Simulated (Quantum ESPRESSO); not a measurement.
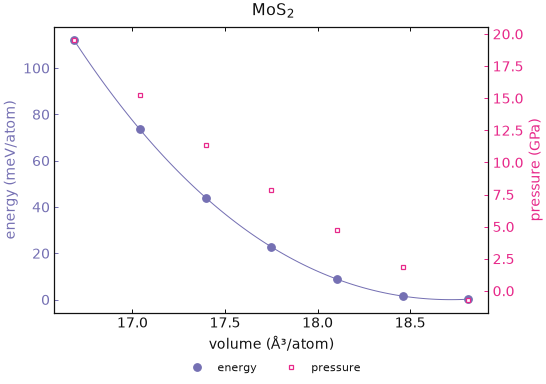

How it was computed, with Quantum ESPRESSO 7.5: plane-wave DFT, no spin polarisation; energies at scaled volumes of the given cell, shape and fractions fixed, counted from the fit's minimum, third-order Birch-Murnaghan fit. Level: PBE.

k mesh 10×10×10; occupations Fermi–Dirac; smearing width 0.05 eV; potentials SSSP 1.3 efficiency PBE; wave cutoff 816.3 eV; density cutoff 5987 eV.

Cell as given: a = 6.383 Å, b = 6.383 Å, c = 6.383 Å, α = 28.76°, β = 28.76°, γ = 28.76°; 3 atoms.

Energy and pressure against volume for MoS₂, space group R-3m (No. 166).

A third-order Birch–Murnaghan fit gives V0 = 18.72 Å³/atom, B0 = 132 GPa and B′ = 4.3. The energy falls from 112 meV/atom at volume 16.685 Å³/atom to 0 meV/atom at 18.815 Å³/atom. The pressure falls from 19.51 GPa at volume 16.685 Å³/atom to −0.68 GPa at 18.815 Å³/atom, and changes sign near 18.72 Å³/atom.

Limits of the calculation: the atomic fractions, and in a volume scan the shape, are frozen while scaling, which makes layered, chain and framework solids too stiff.

The PBE equation of state behind this (3 atoms in its input) took 19 min (wall time) on 2 MPI ranks of Arm Neoverse V1. The command was `OMP_NUM_THREADS=1 mpirun -n 2 pw.x -nk 2 -in pw.in > pw.out`. The host was shared with other jobs, which can slow a run.
